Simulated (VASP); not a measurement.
## Optical-spectrum calculation of InSe (part 2 of 4)

The same run, continued: InSe (P6₃/mmc, 8 atoms in the cell); Kohn-Sham DFT of a periodic cell, PBE, VASP PAW PBE potentials, recommended, no spin polarisation (VASP 6.6.1); cutoff 400 eV, 12×12×2 k-mesh, Gaussian smearing of 0.02 eV. The structure derives from an entry of the Crystallography Open Database.

Geometry of the input (Å; fractional positions):
```
4.0500  0.0000  0.0000
-2.0250  3.5074  0.0000
0.0000  0.0000  16.9300
In 0.3333  0.6667  0.1570
In 0.6667  0.3333  0.6570
In 0.3333  0.6667  0.3430
In 0.6667  0.3333  0.8430
Se 0.3333  0.6667  0.6020
Se 0.6667  0.3333  0.1020
Se 0.3333  0.6667  0.8980
Se 0.6667  0.3333  0.3980
```

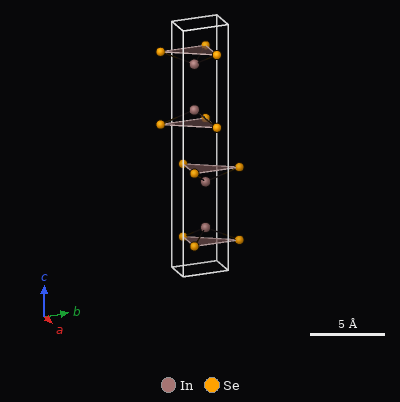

Fig. 1: The structure (polyhedral view of the cell of the calculation, seen slightly off an axis; polyhedra are completed across the faces of the cell).

### Parts of OUTCAR, continued
```
 k-point     1 :       0.0000    0.0000    0.0000
  band No.  band energies     occupation
      1     -11.0009      2.00000
      2     -10.9897      2.00000
      3     -10.9010      2.00000
      4     -10.8835      2.00000
      5     -10.8044      2.00000
      6     -10.8044      2.00000
      7     -10.8040      2.00000
      8     -10.8040      2.00000
      9     -10.7848      2.00000
     10     -10.7848      2.00000
     11     -10.7845      2.00000
     12     -10.7845      2.00000
     13     -10.6056      2.00000
     14     -10.6056      2.00000
     15     -10.6055      2.00000
     16     -10.6055      2.00000
     17     -10.5351      2.00000
     18     -10.5351      2.00000
     19     -10.5349      2.00000
     20     -10.5349      2.00000
     21      -9.8296      2.00000
     22      -9.7002      2.00000
     23      -9.6529      2.00000
     24      -9.5215      2.00000
     25      -1.4743      2.00000
     26      -1.1275      2.00000
     27      -0.0006      2.00000
     28       0.7065      2.00000
     29       1.9621      2.00000
     30       1.9621      2.00000
     31       2.0211      2.00000
     32       2.0211      2.00000
     33       2.0604      2.00000
     34       2.0604      2.00000
     35       2.1209      2.00000
     36       2.1209      2.00000
     37       2.9279      2.00000
     38       3.9113      2.00000
     39       4.2184      2.00000
     40       4.6863      0.00000
     41       5.5086      0.00000
     42       5.8613      0.00000
     43       8.0636      0.00000
     44       8.0636      0.00000
     45       8.2088      0.00000
     46       8.2088      0.00000
     47       8.7047      0.00000
     48       8.7047      0.00000
     49       8.8992      0.00000
     50       8.8992      0.00000

 k-point     2 :       0.0833   -0.0000    0.0000
  band No.  band energies     occupation
      1     -11.0408      2.00000
      2     -11.0290      2.00000
      3     -10.9753      2.00000
      4     -10.9602      2.00000
      5     -10.7987      2.00000
      6     -10.7983      2.00000
      7     -10.7816      2.00000
      8     -10.7812      2.00000
      9     -10.7787      2.00000
     10     -10.7784      2.00000
     11     -10.7172      2.00000
     12     -10.7158      2.00000
     13     -10.6097      2.00000
     14     -10.6095      2.00000
     15     -10.6055      2.00000
     16     -10.6054      2.00000
     17     -10.5369      2.00000
     18     -10.5368      2.00000
     19     -10.5355      2.00000
     20     -10.5353      2.00000
     21      -9.7562      2.00000
     22      -9.6295      2.00000
     23      -9.5915      2.00000
     24      -9.4615      2.00000
     25      -1.4424      2.00000
     26      -1.1409      2.00000
     27       0.0141      2.00000
     28       0.5122      2.00000
     29       1.4683      2.00000
     30       1.5452      2.00000
     31       1.5905      2.00000
     32       1.8110      2.00000
     33       1.8577      2.00000
     34       1.9230      2.00000
     35       1.9638      2.00000
     36       2.0315      2.00000
     37       3.2732      2.00000
     38       4.2930      1.67701
     39       4.4706      0.00000
     40       5.0596      0.00000
     41       5.7981      0.00000
     42       6.1326      0.00000
     43       7.7689      0.00000
     44       7.9656      0.00000
     45       8.2304      0.00000
     46       8.3693      0.00000
     47       8.4531      0.00000
     48       8.7026      0.00000
     49       8.9082      0.00000
     50       9.1032      0.00000

 k-point     3 :       0.1667    0.0000    0.0000
  band No.  band energies     occupation
      1     -11.1207      2.00000
      2     -11.1083      2.00000
      3     -11.0803      2.00000
      4     -11.0659      2.00000
      5     -10.7833      2.00000
      6     -10.7829      2.00000
      7     -10.7620      2.00000
      8     -10.7617      2.00000
      9     -10.7433      2.00000
     10     -10.7430      2.00000
     11     -10.6351      2.00000
     12     -10.6347      2.00000
     13     -10.6193      2.00000
     14     -10.6186      2.00000
     15     -10.6048      2.00000
     16     -10.6046      2.00000
     17     -10.5382      2.00000
     18     -10.5380      2.00000
     19     -10.5364      2.00000
     20     -10.5362      2.00000
     21      -9.5538      2.00000
     22      -9.4341      2.00000
     23      -9.4158      2.00000
     24      -9.2910      2.00000
     25      -1.4028      2.00000
     26      -1.2630      2.00000
     27      -0.1422      2.00000
     28      -0.1016      2.00000
     29       0.6046      2.00000
     30       0.7740      2.00000
     31       0.9783      2.00000
     32       1.5971      2.00000
     33       1.6435      2.00000
     34       1.6772      2.00000
     35       1.7170      2.00000
     36       1.8013      2.00000
     37       3.5930      2.00000
     38       4.2237      2.00000
     39       5.2813      0.00000
     40       5.6395      0.00000
     41       6.2034      0.00000
     42       6.4891      0.00000
     43       7.5749      0.00000
     44       7.8355      0.00000
     45       8.0492      0.00000
     46       8.3831      0.00000
     47       8.6532      0.00000
     48       8.7514      0.00000
     49       9.1402      0.00000
     50       9.4649      0.00000

 k-point     4 :       0.2500   -0.0000    0.0000
  band No.  band energies     occupation
      1     -11.2013      2.00000
      2     -11.1898      2.00000
      3     -11.1720      2.00000
      4     -11.1593      2.00000
      5     -10.7635      2.00000
      6     -10.7631      2.00000
      7     -10.7394      2.00000
      8     -10.7390      2.00000
      9     -10.7114      2.00000
     10     -10.7109      2.00000
     11     -10.6293      2.00000
     12     -10.6283      2.00000
     13     -10.6024      2.00000
     14     -10.6022      2.00000
     15     -10.5925      2.00000
     16     -10.5922      2.00000
     17     -10.5373      2.00000
     18     -10.5370      2.00000
     19     -10.5212      2.00000
     20     -10.5210      2.00000
     21      -9.2635      2.00000
     22      -9.1545      2.00000
     23      -9.1536      2.00000
     24      -9.0394      2.00000
     25      -1.6707      2.00000
     26      -1.5903      2.00000
     27      -0.9974      2.00000
     28      -0.8265      2.00000
     29       0.0903      2.00000
     30       0.6983      2.00000
     31       0.6992      2.00000
     32       1.2841      2.00000
     33       1.3800      2.00000
     34       1.4138      2.00000
     35       1.5157      2.00000
     36       1.6653      2.00000
     37       3.7220      2.00000
     38       3.9201      2.00000
     39       5.7143      0.00000
     40       5.7830      0.00000
     41       5.9192      0.00000
     42       6.2747      0.00000
     43       7.7450      0.00000
     44       8.0848      0.00000
     45       8.2199      0.00000
     46       8.3987      0.00000
     47       9.1127      0.00000
     48       9.1386      0.00000
     49       9.3883      0.00000
     50       9.9665      0.00000

 k-point     5 :       0.3333   -0.0000    0.0000
  band No.  band energies     occupation
      1     -11.2660      2.00000
      2     -11.2568      2.00000
      3     -11.2413      2.00000
      4     -11.2314      2.00000
      5     -10.7456      2.00000
      6     -10.7450      2.00000
      7     -10.7172      2.00000
      8     -10.7168      2.00000
      9     -10.6913      2.00000
     10     -10.6903      2.00000
     11     -10.6351      2.00000
     12     -10.6339      2.00000
     13     -10.5979      2.00000
     14     -10.5976      2.00000
     15     -10.5883      2.00000
     16     -10.5879      2.00000
     17     -10.5375      2.00000
     18     -10.5371      2.00000
     19     -10.4860      2.00000
     20     -10.4858      2.00000
     21      -8.9421      2.00000
     22      -8.8571      2.00000
     23      -8.8496      2.00000
     24      -8.7608      2.00000
     25      -2.2649      2.00000
     26      -2.1340      2.00000
     27      -1.7905      2.00000
     28      -1.6450      2.00000
     29       0.1564      2.00000
     30       0.7956      2.00000
     31       0.9335      2.00000
     32       1.0059      2.00000
     33       1.1147      2.00000
     34       1.1407      2.00000
     35       1.2568      2.00000
     36       1.7288      2.00000
     37       3.4508      2.00000
     38       3.6518      2.00000
     39       5.5623      0.00000
     40       5.5720      0.00000
     41       5.7506      0.00000
     42       5.9734      0.00000
     43       7.4375      0.00000
     44       7.9711      0.00000
     45       8.2639      0.00000
     46       8.5662      0.00000
     47       9.2797      0.00000
     48       9.4805      0.00000
     49      10.0853      0.00000
     50      10.2705      0.00000

 [... the levels of 18 k-points are left out ...]

 k-point    24 :       0.3333   -0.0000    0.5000
  band No.  band energies     occupation
      1     -11.2623      2.00000
      2     -11.2623      2.00000
      3     -11.2355      2.00000
      4     -11.2355      2.00000
      5     -10.7453      2.00000
      6     -10.7453      2.00000
      7     -10.7170      2.00000
      8     -10.7170      2.00000
      9     -10.6908      2.00000
     10     -10.6908      2.00000
     11     -10.6345      2.00000
     12     -10.6345      2.00000
     13     -10.5978      2.00000
     14     -10.5978      2.00000
     15     -10.5881      2.00000
     16     -10.5881      2.00000
     17     -10.5373      2.00000
     18     -10.5373      2.00000
     19     -10.4859      2.00000
     20     -10.4859      2.00000
     21      -8.9166      2.00000
     22      -8.9166      2.00000
     23      -8.7883      2.00000
     24      -8.7883      2.00000
     25      -2.2097      2.00000
     26      -2.2097      2.00000
     27      -1.7073      2.00000
     28      -1.7073      2.00000
     29       0.3505      2.00000
     30       0.3505      2.00000
     31       1.0404      2.00000
     32       1.0404      2.00000
     33       1.2187      2.00000
     34       1.2187      2.00000
     35       1.4533      2.00000
     36       1.4533      2.00000
     37       3.5482      2.00000
     38       3.5482      2.00000
     39       5.6125      0.00000
     40       5.6125      0.00000
     41       5.8038      0.00000
     42       5.8038      0.00000
     43       7.7112      0.00000
     44       7.7112      0.00000
     45       8.4373      0.00000
     46       8.4373      0.00000
     47       9.3721      0.00000
     48       9.3721      0.00000
     49      10.1548      0.00000
     50      10.1548      0.00000

 [... further k-points ...]

 [bands above 50 left out]

------------------------ aborting loop because EDIFF is reached ----------------------------------------

  FORCE on cell =-STRESS in cart. coord.  units (eV):
  Direction    XX          YY          ZZ          XY          YZ          ZX
  --------------------------------------------------------------------------------------
  -------------------------------------------------------------------------------------
  Total       15.7333259     15.7333259      2.7807538      0.0000000     -0.0000000      0.0000000
  in kB      104.8174247    104.8174247     18.5257365      0.0000000     -0.0000000      0.0000000
  external PRESSURE =      76.0535286 kB  Pullay stress =       0.0000000 kB

 VOLUME and BASIS-vectors are now :
 -----------------------------------------------------------------------------
  energy-cutoff  :      400.00
  volume of cell :      240.49
      direct lattice vectors                 reciprocal lattice vectors
     4.050000000  0.000000000  0.000000000     0.246913580  0.142555622  0.000000000
    -2.025000000  3.507402885  0.000000000     0.000000000  0.285111244  0.000000000
     0.000000000  0.000000000 16.930000000     0.000000000  0.000000000  0.059066745

 POSITION                                       TOTAL-FORCE (eV/Angst)
 -----------------------------------------------------------------------------------
     -0.00000      2.33827      2.65801         0.000000     -0.000000      2.902368
      2.02500      1.16913     11.12301        -0.000000      0.000000      2.902368
     -0.00000      2.33827      5.80699         0.000000     -0.000000     -2.902368
      2.02500      1.16913     14.27199         0.000000      0.000000     -2.902368
     -0.00000      2.33827     10.19186        -0.000000     -0.000000     -2.026697
      2.02500      1.16913      1.72686        -0.000000     -0.000000     -2.026697
     -0.00000      2.33827     15.20314         0.000000      0.000000      2.026697
      2.02500      1.16913      6.73814        -0.000000      0.000000      2.026697
 -----------------------------------------------------------------------------------
    total drift:                               -0.000000     -0.000000      0.000000

  FREE ENERGIE OF THE ION-ELECTRON SYSTEM (eV)
  ---------------------------------------------------
  free  energy   TOTEN  =       -26.5018082897 eV

  energy  without entropy=      -26.5016552639  energy(sigma->0) =      -26.50173178

 electrical conductivity sigma (Mega S m-1) (frequency dependency in vasprun.xml)
  --------------------------------------------------------------------------------------
       0.000       0.000      -0.000
      -0.000       0.000       0.000
       0.000       0.000       0.000
```

Cost: the VASP run behind this (8 atoms in its input) took 7 min on one MPI rank of Intel Xeon 6975P-C (Granite Rapids). Launch command: `mpirun -np 1 vasp_std > vasp.out`. The host was shared with other jobs.
